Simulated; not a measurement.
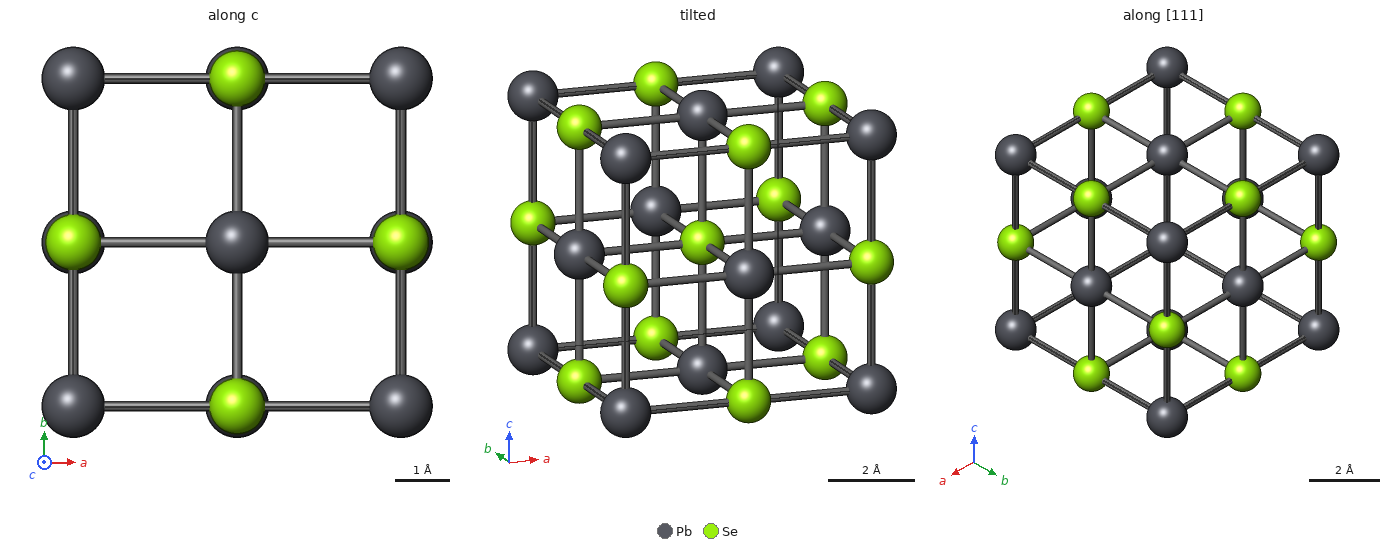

Ball-and-stick drawing of the structure, looking along the c axis, slightly off an axis and along [111]. The wireframe shows the conventional unit cell.

The cell is given by a = 6.16 Å, b = 6.16 Å, c = 6.16 Å, α = 90.00°, β = 90.00°, γ = 90.00°.

### Count the atoms and give the formula.

PbSe. The cell holds 4 Pb, 4 Se, counting shared atoms by their share.

### Which of the 230 space groups is it?

Fm-3m (No. 225), with Pb on 4a and Se on 4b.

### Which prototype does it follow?

Rock salt (NaCl type).

The model was built from a structure as deposited in the Crystallography Open Database. The cell was then strained or its atoms displaced on purpose. It went into a calculation with the program.

Cost: a run of the calculation behind this (2 atoms in its input) took 2.9 s on one thread of Intel Xeon 6975P-C (Granite Rapids), with a peak memory of 0.47 GiB. The host was shared, so the time is rough. The program was a development build.
